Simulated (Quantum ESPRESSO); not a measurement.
# Geometry relaxation of Sb (part 1 of 2)

The run: geometry relaxation of Sb (P6₃/mmc, 2 atoms in the cell). Method and program: Kohn-Sham DFT of a periodic cell, PBEsol, GBRV 1.5 PBEsol, no spin polarisation (Quantum ESPRESSO 7.5).

The structure derives from a Materials Project entry.

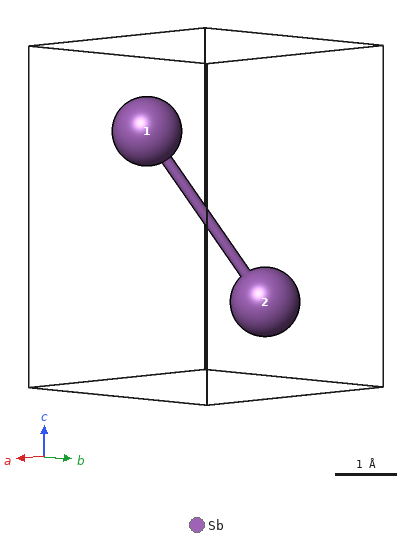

Figure 1. The input geometry (ball-and-stick view of the cell of the calculation, seen at an oblique angle; atoms are numbered from 1 in the order of the input). Near neighbours in the crystal (not all of them lie inside the picture): Sb has 12 Sb at 3.35 to 3.44 Å.

Input file:
```
&CONTROL
  calculation = 'relax'
  prefix = 'pwscf'
  outdir = './tmp'
  pseudo_dir = './pseudo'
  tprnfor = .true.
  tstress = .true.
  disk_io = 'low'
  nstep = 40
  forc_conv_thr = 0.0004
  etot_conv_thr = 1d-05
/
&SYSTEM
  ibrav = 0
  nat = 2
  ntyp = 1
  ecutwfc = 45
  ecutrho = 360
  nbnd = 22
  occupations = 'smearing'
  smearing = 'fd'
  degauss = 0.00367493
/
&ELECTRONS
  conv_thr = 4d-10
  electron_maxstep = 120
  mixing_beta = 0.5
/
&IONS
  ion_dynamics = 'bfgs'
/
ATOMIC_SPECIES
Sb   121.7600 sb_pbesol_v1.4.uspp.F.UPF
CELL_PARAMETERS bohr
   6.3391475473    0.0000000000    0.0000000000
  -3.1695737737    5.4898628143    0.0000000000
   0.0000000000    0.0000000000   10.7505897057
ATOMIC_POSITIONS bohr
Sb     3.1695737740    1.8299542712    8.0629422792
Sb    -0.0000000003    3.6599085430    2.6876474264
K_POINTS automatic
9 9 5 0 0 0
```

Hardware: 2 threads of Arm Neoverse V2, 24 GiB of memory available, shared host.

Launched with:
```bash
OMP_NUM_THREADS=1 mpirun -n 2 pw.x -nk 2 -in pw.in > pw.out
```

What the program printed:
```
This program is part of the open-source Quantum ESPRESSO suite
     for quantum simulation of materials; please cite
         "P. Giannozzi et al., J. Phys.:Condens. Matter 21 395502 (2009);
         "P. Giannozzi et al., J. Phys.:Condens. Matter 29 465901 (2017);
         "P. Giannozzi et al., J. Chem. Phys. 152 154105 (2020);
          URL
     in publications or presentations arising from this work. More details at

     Message from routine setup:
     using ibrav=0 with symmetry is DISCOURAGED, use correct ibrav instead

     K-points division:     npool     =       2
     Subspace diagonalization in iterative solution of the eigenvalue problem:
     a serial algorithm will be used

     G-vector sticks info
     --------------------
     sticks:   dense  smooth     PW     G-vecs:    dense   smooth      PW
     Sum        1003     499    151                43175    15327    2587

     Using Slab Decomposition

     bravais-lattice index     =            0
     lattice parameter (alat)  =       6.3391  a.u.
     unit-cell volume          =     374.1318 (a.u.)^3
     number of atoms/cell      =            2
     number of atomic types    =            1
     number of electrons       =        30.00
     number of Kohn-Sham states=           22
     kinetic-energy cutoff     =      45.0000  Ry
     charge density cutoff     =     360.0000  Ry
     scf convergence threshold =      4.0E-10
     mixing beta               =       0.5000
     number of iterations used =            8  plain     mixing
     energy convergence thresh.=      1.0E-05
     force convergence thresh. =      4.0E-04
     Exchange-correlation= SLA  PW   PSX  PSC
                           (   1   4  10   8   0   0   0)
     nstep                     =           40

     celldm(1)=   6.339148  celldm(2)=   0.000000  celldm(3)=   0.000000
     celldm(4)=   0.000000  celldm(5)=   0.000000  celldm(6)=   0.000000

     crystal axes: (cart. coord. in units of alat)
               a(1) = (   1.000000   0.000000   0.000000 )
               a(2) = (  -0.500000   0.866025   0.000000 )
               a(3) = (   0.000000   0.000000   1.695905 )

     reciprocal axes: (cart. coord. in units 2 pi/alat)
               b(1) = (  1.000000  0.577350 -0.000000 )
               b(2) = (  0.000000  1.154701  0.000000 )
               b(3) = (  0.000000 -0.000000  0.589656 )

     PseudoPot. # 1 for Sb read from file:
     sb_pbesol_v1.4.uspp.F.UPF
     Pseudo is Ultrasoft + core correction, Zval = 15.0
     Generated by new atomic code, or converted to UPF format
     Using radial grid of  891 points,  6 beta functions with:
                l(1) =   0
                l(2) =   0
                l(3) =   1
                l(4) =   1
                l(5) =   2
                l(6) =   2
     Q(r) pseudized with  8 coefficients,  rinner =    1.350   1.350   1.350
                                                       1.350   1.350

     atomic species   valence    mass     pseudopotential
     Sb               15.00   121.76000     Sb( 1.00)

     24 Sym. Ops., with inversion, found (12 have fractional translation)

   Cartesian axes

     site n.     atom                  positions (alat units)
         1        Sb     tau(   1) = (   0.5000000   0.2886751   1.2719285  )
         2        Sb     tau(   2) = (  -0.0000000   0.5773503   0.4239762  )

     number of k points=    36  Fermi-Dirac smearing, width (Ry)=  0.0037
                       cart. coord. in units 2pi/alat
        k(    1) = (   0.0000000   0.0000000   0.0000000), wk =   0.0049383
        k(    2) = (   0.0000000   0.0000000   0.1179312), wk =   0.0098765
        k(    3) = (   0.0000000   0.0000000   0.2358623), wk =   0.0098765
        k(    4) = (   0.0000000   0.1283001   0.0000000), wk =   0.0296296
        k(    5) = (   0.0000000   0.1283001   0.1179312), wk =   0.0592593
        k(    6) = (   0.0000000   0.1283001   0.2358623), wk =   0.0592593
        k(    7) = (   0.0000000   0.2566001   0.0000000), wk =   0.0296296
        k(    8) = (   0.0000000   0.2566001   0.1179312), wk =   0.0592593
        k(    9) = (   0.0000000   0.2566001   0.2358623), wk =   0.0592593
        k(   10) = (   0.0000000   0.3849002   0.0000000), wk =   0.0296296
        k(   11) = (   0.0000000   0.3849002   0.1179312), wk =   0.0592593
        k(   12) = (   0.0000000   0.3849002   0.2358623), wk =   0.0592593
        k(   13) = (   0.0000000   0.5132002   0.0000000), wk =   0.0296296
        k(   14) = (   0.0000000   0.5132002   0.1179312), wk =   0.0592593
        k(   15) = (   0.0000000   0.5132002   0.2358623), wk =   0.0592593
        k(   16) = (   0.1111111   0.1924501   0.0000000), wk =   0.0296296
        k(   17) = (   0.1111111   0.1924501   0.1179312), wk =   0.0592593
        k(   18) = (   0.1111111   0.1924501   0.2358623), wk =   0.0592593
        k(   19) = (   0.1111111   0.3207501   0.0000000), wk =   0.0592593
        k(   20) = (   0.1111111   0.3207501   0.1179312), wk =   0.1185185
        k(   21) = (   0.1111111   0.3207501   0.2358623), wk =   0.1185185
        k(   22) = (   0.1111111   0.4490502   0.0000000), wk =   0.0592593
        k(   23) = (   0.1111111   0.4490502   0.1179312), wk =   0.1185185
        k(   24) = (   0.1111111   0.4490502   0.2358623), wk =   0.1185185
        k(   25) = (   0.1111111   0.5773503   0.0000000), wk =   0.0296296
        k(   26) = (   0.1111111   0.5773503   0.1179312), wk =   0.0592593
        k(   27) = (   0.1111111   0.5773503   0.2358623), wk =   0.0592593
        k(   28) = (   0.2222222   0.3849002   0.0000000), wk =   0.0296296
        k(   29) = (   0.2222222   0.3849002   0.1179312), wk =   0.0592593
        k(   30) = (   0.2222222   0.3849002   0.2358623), wk =   0.0592593
        k(   31) = (   0.2222222   0.5132002   0.0000000), wk =   0.0592593
        k(   32) = (   0.2222222   0.5132002   0.1179312), wk =   0.1185185
        k(   33) = (   0.2222222   0.5132002   0.2358623), wk =   0.1185185
        k(   34) = (   0.3333333   0.5773503   0.0000000), wk =   0.0098765
        k(   35) = (   0.3333333   0.5773503   0.1179312), wk =   0.0197531
        k(   36) = (   0.3333333   0.5773503   0.2358623), wk =   0.0197531

     Dense  grid:    43175 G-vectors     FFT dimensions: (  40,  40,  72)

     Smooth grid:    15327 G-vectors     FFT dimensions: (  27,  27,  48)

     Check: negative core charge=   -0.000003

     Initial potential from superposition of free atoms

     starting charge      28.0000, renormalised to      30.0000
     Starting wfcs are   18 randomized atomic wfcs +    4 random wfcs

     Self-consistent Calculation

     iteration #  1     ecut=    45.00 Ry     beta= 0.50
     Davidson diagonalization with overlap
     ethr =  1.00E-02,  avg # of iterations =  5.9

     total energy              =    -368.76715143 Ry
     estimated scf accuracy    <       2.03375341 Ry

     iteration #  2     ecut=    45.00 Ry     beta= 0.50
     Davidson diagonalization with overlap
     ethr =  6.78E-03,  avg # of iterations =  2.0

     total energy              =    -369.16272615 Ry
     estimated scf accuracy    <       0.02576204 Ry

     iteration #  3     ecut=    45.00 Ry     beta= 0.50
     Davidson diagonalization with overlap
     ethr =  8.59E-05,  avg # of iterations =  3.4

     total energy              =    -369.16464452 Ry
     estimated scf accuracy    <       0.00275131 Ry

     iteration #  4     ecut=    45.00 Ry     beta= 0.50
     Davidson diagonalization with overlap
     ethr =  9.17E-06,  avg # of iterations =  3.6

     total energy              =    -369.16490152 Ry
     estimated scf accuracy    <       0.00001857 Ry

     iteration #  5     ecut=    45.00 Ry     beta= 0.50
     Davidson diagonalization with overlap
     ethr =  6.19E-08,  avg # of iterations =  3.8

     total energy              =    -369.16491111 Ry
     estimated scf accuracy    <       0.00000316 Ry

     iteration #  6     ecut=    45.00 Ry     beta= 0.50
     Davidson diagonalization with overlap
     ethr =  1.05E-08,  avg # of iterations =  2.0

     total energy              =    -369.16491159 Ry
     estimated scf accuracy    <       0.00000003 Ry

     iteration #  7     ecut=    45.00 Ry     beta= 0.50
     Davidson diagonalization with overlap
     ethr =  9.74E-11,  avg # of iterations =  2.1

     total energy              =    -369.16491160 Ry
     estimated scf accuracy    <          6.0E-09 Ry

     iteration #  8     ecut=    45.00 Ry     beta= 0.50
     Davidson diagonalization with overlap
     ethr =  2.01E-11,  avg # of iterations =  2.0

     total energy              =    -369.16491160 Ry
     estimated scf accuracy    <          5.3E-10 Ry

     iteration #  9     ecut=    45.00 Ry     beta= 0.50
     Davidson diagonalization with overlap
     ethr =  1.75E-12,  avg # of iterations =  2.0

     End of self-consistent calculation

          k = 0.0000 0.0000 0.0000 (  1907 PWs)   bands (ev):

   -18.0157 -18.0030 -17.9942 -17.9942 -17.9910 -17.9910 -17.9785 -17.9785
   -17.9416 -17.9416  -1.4975   1.7705   5.5271  15.0729  15.0729  15.8266
    16.4820  16.4820  19.4430  20.4324  21.3976  21.6887

          k = 0.0000 0.0000 0.1179 (  1913 PWs)   bands (ev):

   -18.0144 -18.0043 -17.9964 -17.9964 -17.9925 -17.9925 -17.9724 -17.9724
   -17.9440 -17.9440  -1.3173   1.1268   6.5455  14.1354  15.1997  15.1997
    16.3499  16.3499  19.5869  20.8757  21.4102  21.4102

          k = 0.0000 0.0000 0.2359 (  1895 PWs)   bands (ev):

   -18.0111 -18.0072 -17.9975 -17.9975 -17.9955 -17.9955 -17.9613 -17.9613
   -17.9508 -17.9508  -0.7831   0.0743   8.7075  11.3506  15.5441  15.5441
    15.9892  15.9892  20.0174  20.7073  21.2872  21.4992

          k = 0.0000 0.1283 0.0000 (  1905 PWs)   bands (ev):

   -18.0128 -18.0022 -17.9927 -17.9880 -17.9858 -17.9825 -17.9817 -17.9807
   -17.9458 -17.9412  -1.2800   1.9637   5.7545  13.1868  14.3576  15.3053
    15.7223  16.4630  19.1793  20.7973  21.2391  21.3039

          k = 0.0000 0.1283 0.1179 (  1918 PWs)   bands (ev):

   -18.0117 -18.0041 -17.9953 -17.9902 -17.9894 -17.9841 -17.9743 -17.9730
   -17.9476 -17.9437  -1.1003   1.3297   6.7565  13.3467  14.1047  14.5113
    15.1444  16.1910  19.0488  20.5206  21.1332  21.6912

          k = 0.0000 0.1283 0.2359 (  1896 PWs)   bands (ev):

   -18.0092 -18.0068 -17.9966 -17.9939 -17.9902 -17.9875 -17.9628 -17.9615
   -17.9533 -17.9509  -0.5676   0.2859   8.8860  11.4692  13.8045  14.4740
    14.9475  15.5756  19.1035  19.6814  21.7827  21.9782

          k = 0.0000 0.2566 0.0000 (  1904 PWs)   bands (ev):

   -18.0168 -17.9973 -17.9902 -17.9898 -17.9861 -17.9709 -17.9644 -17.9610
   -17.9560 -17.9404  -0.6329   2.5192   6.4257  10.2946  12.9220  13.2580
    15.0092  15.8761  17.5367  19.4807  20.8501  21.6625

          k = 0.0000 0.2566 0.1179 (  1902 PWs)   bands (ev):

   -18.0156 -18.0043 -17.9924 -17.9835 -17.9831 -17.9713 -17.9637 -17.9617
   -17.9542 -17.9428  -0.4548   1.9210   7.3488  10.5045  12.3243  13.4314
    14.4258  15.4836  17.5551  19.1783  19.6850  22.5961

          k = 0.0000 0.2566 0.2359 (  1900 PWs)   bands (ev):
```

Run time: the PBEsol relaxation behind this (2 atoms in its input) needed 12 s on 2 MPI ranks of Arm Neoverse V2. The machine was shared with other jobs, which can slow a run.
